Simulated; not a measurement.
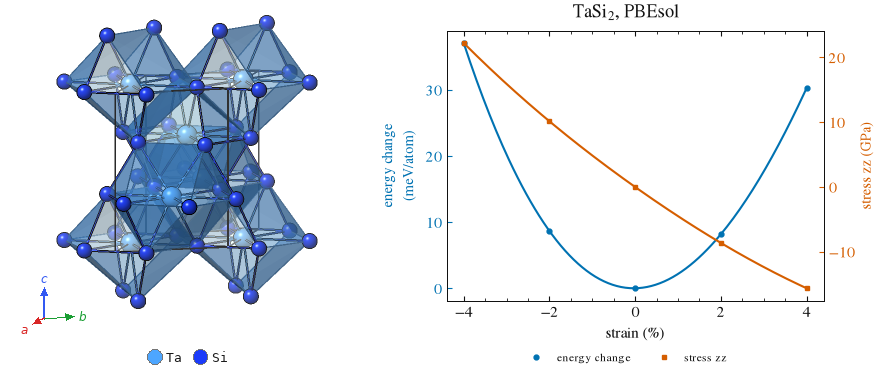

Computed with an electronic-structure code: energy, stress and cell of a relaxed crystal along a series of strains, atoms and what the cell freedom names relaxed within the symmetry; stress is positive in compression; plane waves with PAW datasets, Γ-centred k mesh; energies extrapolated to zero smearing. Level: PBEsol, no spin polarisation.

- wave cutoff: 420 eV
- k mesh: 12×12×6
- occupations: Gaussian
- smearing width: 0.1 eV
- strain kind: stretch along c with a and b held
- cell freedom: cell held, only c stretched

Cell as given: a = 4.761 Å, b = 4.761 Å, c = 6.556 Å, α = 90.00°, β = 90.00°, γ = 120.00°; 9 atoms.

Caption: Energy change and stress zz against strain for TaSi₂, space group P6_422 (No. 181). The cell is drawn beside the plot.

The energy rises on both sides of the starting structure, which is therefore a minimum along this path. The energy change is 37.08 meV/atom at strain −4 % and 30.27 meV/atom at 4 %; the lowest computed point is at strain 0 % (0.00 meV/atom), and no other minimum shows. The stress zz falls from 22.22 GPa at strain −4 % to −15.66 GPa at 4 %, and changes sign near 0 %. The solid is metallic at every point.

Wall-clock times with 9 atoms in the input: PBEsol single point, 22 s; PBEsol relaxation (4 runs), 50 to 72 s each. They ran on 2 threads of AMD EPYC 7R43 (Zen 3). The times give a sense of scale, and aren't a controlled comparison. The hosts were shared, so the times are rough. The program was a development build.
